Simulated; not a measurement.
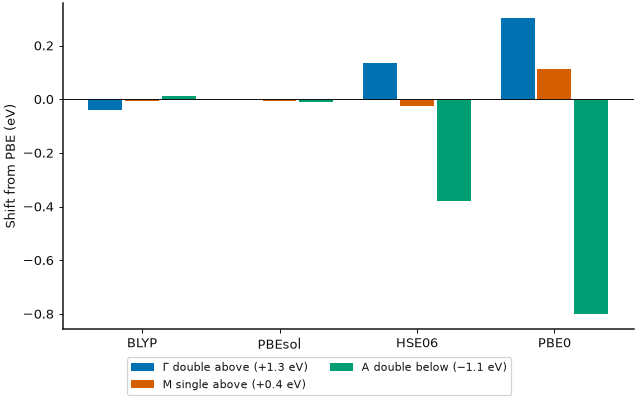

Levels near the Fermi level of AlB2-type NbB₂, space group P6/mmm (No. 191), 3 atoms in the cell (a = 3.086 Å, c = 3.306 Å (hexagonal axes)), a metal, by five methods on one cell, as shifts from PBE. Each level is counted from the Fermi level of its run and named by k point, degeneracy (spin aside) and side; the legend gives its PBE energy. The cell is at 6 GPa in PBE.

### Which method departs most from PBE, and how?

PBE0: it moves Γ double above by +0.30 eV, M single above by +0.11 eV and A double below by −0.80 eV. Exact exchange pushes filled levels down from the Fermi level and so widens the occupied bands. At these levels the other methods stay within 0.38 eV of PBE.

| method | Γ double above (eV) | M single above (eV) | A double below (eV) |
| --- | --- | --- | --- |
| BLYP | 1.27 | 0.36 | −1.14 |
| PBE | 1.31 | 0.36 | −1.15 |
| PBEsol | 1.31 | 0.36 | −1.16 |
| HSE06 | 1.45 | 0.34 | −1.53 |
| PBE0 | 1.61 | 0.48 | −1.95 |

Settings. BLYP: BLYP with D4 dispersion, built-in PAW, 10×10×8 k mesh, 420 eV cutoff, Fermi-Dirac smearing of 0.05 eV. PBE: built-in PAW, 10×10×8 k mesh, 420 eV cutoff, Fermi-Dirac smearing of 0.05 eV. PBEsol: built-in PAW, 10×10×8 k mesh, 420 eV cutoff, Fermi-Dirac smearing of 0.05 eV. HSE06: built-in PAW, 8×8×6 k mesh, 420 eV cutoff, Fermi-Dirac smearing of 0.05 eV. PBE0: built-in PAW, 8×8×6 k mesh, 420 eV cutoff, Fermi-Dirac smearing of 0.05 eV. No run carries moments or holds spin-orbit coupling.

BLYP, PBEsol, HSE06 and PBE0: the PAW data sets were made with another functional. HSE06 and PBE0: the k mesh is thin for exact exchange. PBE0: unscreened exact exchange wrongly thins out the states at the Fermi level of a metal. The meshes or smearings differ, which moves the Fermi levels.

Wall-clock times with 3 atoms in the input: PBE single point, 1.8 s on one thread; BLYP+D4 single point, 2 s on 2 threads; PBEsol single point, 2.3 s on one thread; PBE0 single point, 26 s on one NVIDIA H100 GPU, with 2 threads; HSE06 band structure, 88 s on one NVIDIA H100 GPU, with 2 threads. They ran on 1 to 2 threads of various AMD EPYC, Arm Neoverse and Intel Xeon processors, plus one NVIDIA H100 GPU for 2 of the runs. The times give a sense of scale, and aren't a controlled comparison. The hosts were shared with other jobs. The program was a development build.
